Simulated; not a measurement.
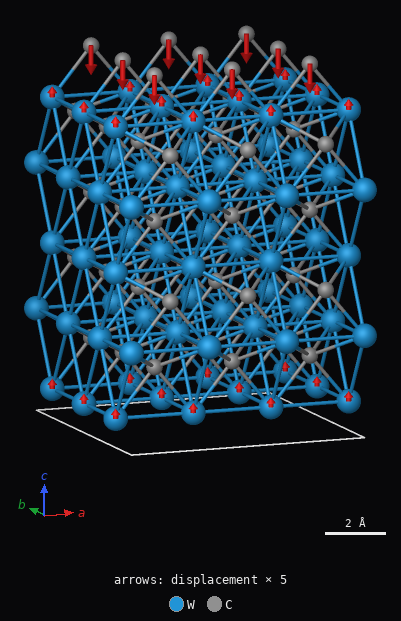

A relaxation of a slab of composition WC (cut from the P-6m2 phase). The starting structure is drawn; red arrows show the displacements, 5 times their true length.

A ball-and-stick model of the 3 × 3 repeat of the cell, outlined in the plane, without the vacuum, seen slightly off an axis.

Case: (1 0 0) slab, atoms relaxed. The slab is the (1 0 0) face of WC.

These are results of DFT PBEsol, scalar-relativistic, plane waves, PAW, not measurements.

Input
```yaml
crystal:
  lattice:
    - [2.8276119061, 0.0, 0.0]
    - [0.0, 2.8984136656, 0.0]
    - [0.0, 0.0, 26.7137993705]
  atoms:
    - { symbol: W, position: [0.0, 0.5, 0.2807537743] }
    - { symbol: C, position: [0.5, 0.5, 0.3433955531] }
    - { symbol: W, position: [0.0, 0.0, 0.3747164425] }
    - { symbol: C, position: [0.5, 0.0, 0.4373582212] }
    - { symbol: W, position: [0.0, 0.5, 0.4686791106] }
    - { symbol: C, position: [0.5, 0.5, 0.5313208894] }
    - { symbol: W, position: [0.0, 0.0, 0.5626417788] }
    - { symbol: C, position: [0.5, 0.0, 0.6252835575] }
    - { symbol: W, position: [0.0, 0.5, 0.6566044469] }
    - { symbol: C, position: [0.5, 0.5, 0.7192462257] }
basis:
  ecutwfc: 420
kpoints:
  mp_grid: { grid: [12, 12, 1] }
hamiltonian:
  xc: pbesol
scf:
  occupations: { method: gaussian, width: 0.1 }
output:
  forces: true
  eigenvalues: true
  write_density: true
  write_potential: true
  elf: true
  volumetric_format: npy
relax:
  adjacent_minimum: "off"
  f_tol: 0.02
  max_steps: 60
efield:
  axis: 3
  dipole_correction: true
  ramp_width: 0.04
```

Run as
```bash
dft run input.yaml --threads 1 --pin off --max-ram 2560MiB --backend cpu --events-out ev --progress --plain --runs-dir out
```

> Atoms of which element are displaced furthest, and by how much?

Carbon: up to 0.21 Å, against 0.07 Å for tungsten.

> What did the optimiser do to the structure, and how much energy did it gain?

The atom that moves furthest relative to the structure's centre is C10 (0.21 Å along the normal (−c)). By element the largest moves are C 0.21 Å, W 0.07 Å. The cell doesn't change. Among the contacts that change: W9–C10 2.191 → 1.985 Å, W1–C2 2.191 → 2.124 Å, W7–W9 2.898 → 2.952 Å, W1–W3 2.898 → 2.862 Å. Among the angles between lasting bonds that change: W9–C10–W9 80.4° → 90.8°, W9–C8–W9 135.1° → 131.6°, W1–C2–W1 80.4° → 83.5°. Over 3 accepted moves (5 points after the start) the energy falls by 0.512 eV per cell of the calculation. Largest force component: 2.9 eV/Å at the start, 0.016 eV/Å at the end. The line search rejected the trial step at point 2 of the run, counted from 0. 1 step only repeated the SCF at the same geometry.

The PBEsol relaxation behind this (10 atoms in its input) took 12 min on one thread of Arm Neoverse N1, with a peak memory of 0.7 GiB. The host was shared, and the program was a development build.
